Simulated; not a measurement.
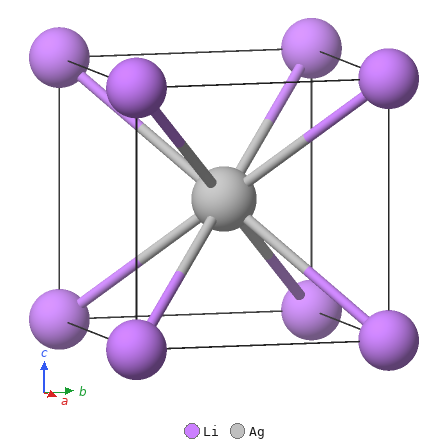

System: LiAg, space group Pm-3m (No. 221). The picture shows the cell.

Input file:
```
crystal:
  lattice:
    - [3.16946904, 0.0, 0.0]
    - [0.0, 3.16946904, 0.0]
    - [0.0, 0.0, 3.16946904]
  atoms:
    - { symbol: Li, position: [0.0, 0.0, 0.0] }
    - { symbol: Ag, position: [0.5, 0.5, 0.5] }
basis:
  ecutwfc: 420
  ecutrho_ratio: 4
kpoints:
  mp_grid: { grid: [10, 10, 10] }
hamiltonian:
  xc: pbe
scf:
  occupations: { method: methfessel_paxton, width: 0.2 }
output: {}
phonons:
  supercell: [2, 2, 2]
  qpath:
    path:
      - [[0.0, 0.0, 0.0], [0.0, 0.5, 0.0], [0.5, 0.5, 0.0], [0.0, 0.0, 0.0], [0.5, 0.5, 0.5], [0.0, 0.5, 0.0]]
      - [[0.5, 0.5, 0.5], [0.5, 0.5, 0.0]]
    npoints: 6
  electrical_resistivity: { mesh: [20, 20, 20], temperatures: [50, 100, 200, 300, 500] }
  superconductivity: { mesh: [20, 20, 20], eliashberg_equations: false }
```

Run as:
```bash
dft run input.yaml --threads 8 --pin off --max-ram 15360MiB --backend cpu --events-out ev --progress --plain --runs-dir out
```

Calculation: plane-wave density functional theory, PAW datasets, Methfessel-Paxton smearing 0.2 eV: Eliashberg function alpha2F from a displaced supercell, averaged over each step of the axis. Level: PBE, no spin polarisation.

PAW set soft_2; wave cutoff 420 eV; k mesh 10×10×10; supercell (2, 2, 2); fine mesh 20×20×20.

Describe the result: the Eliashberg function α²F against phonon energy.

The strongest peak lies near 42.6 meV, with others near 10.1 and 39.1 meV; the spectrum ends near 44.8 meV.

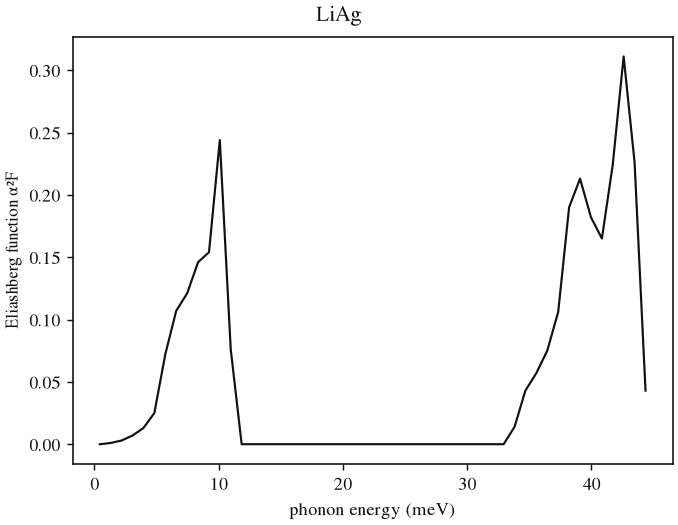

Limits of the calculation: not converged in the fine mesh; small supercell, couplings not converged in it.

The PBE phonon run behind this took 29 s of wall time on 8 threads of Arm Neoverse V1, with a peak memory of 1.8 GiB. The host was shared, so the time is rough. The program was a development build.
